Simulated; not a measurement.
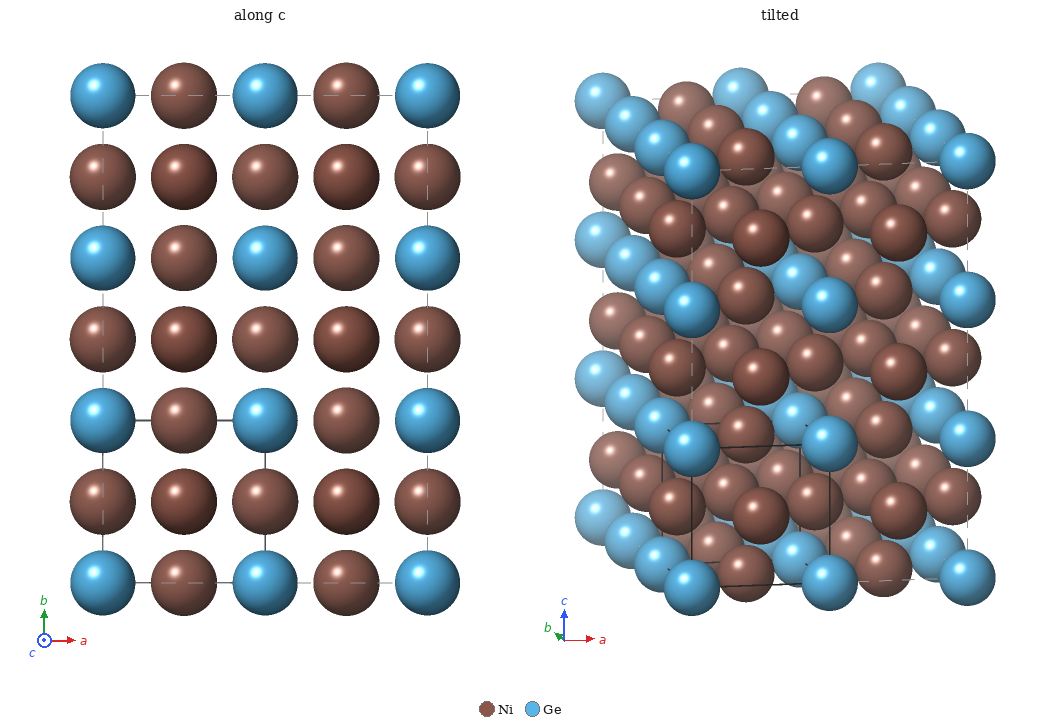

Structure drawing (spheres-only), viewed along the c axis and slightly off an axis. The solid box is one simulation cell, and 2×3×3 cells are shown.

Full input:
```yaml
crystal:
  lattice:
    - [3.5417741724, 0.0, 0.0]
    - [0.0, 3.5417741724, 0.0]
    - [0.0, 0.0, 3.5417741724]
  atoms:
    - { symbol: Ni, position: [0.5, 0.0, 0.5] }
    - { symbol: Ni, position: [0.0, 0.5, 0.5] }
    - { symbol: Ni, position: [0.5, 0.5, 0.0] }
    - { symbol: Ge, position: [0.0, 0.0, 0.0] }
basis:
  ecutwfc: 420
kpoints:
  mp_grid: { grid: [12, 12, 12] }
hamiltonian:
  xc: pbe
scf:
  occupations: { method: gaussian, width: 0.1 }
output:
  forces: true
  stress: true
  eigenvalues: true
```
Run as:
```sh
dft run input.yaml --threads 1 --pin off --max-ram 2560MiB --backend cpu --events-out ev --progress --plain --runs-dir out
```

Level of theory and settings: unnamed code, DFT PBE, scalar-relativistic, plane waves, PAW, 420 eV cutoff, the zone sampled with 12×12×12 points, Gaussian smearing of 0.1 eV, no spin polarisation (a spin-restricted run, not always the ground state).

> Metal or not?

No gap: in this calculation bands cross the Fermi level.

> What is the computed pressure?

The computed pressure is 6.2 GPa (compressed: it would expand).

Its origin is a structure listed in the Materials Project. The cell was then strained or its atoms displaced on purpose. The program was used for an electronic-structure calculation on it.

At this level of theory the cell isn't at rest (compressed, at 6 GPa), so its distances can differ from those at equilibrium, the more so the softer the solid.

Run time: the PBE single point behind this (4 atoms in its input) took 7.3 s (wall time) on one thread of Arm Neoverse V1. The host was shared, so the time is rough. The program was a development build.
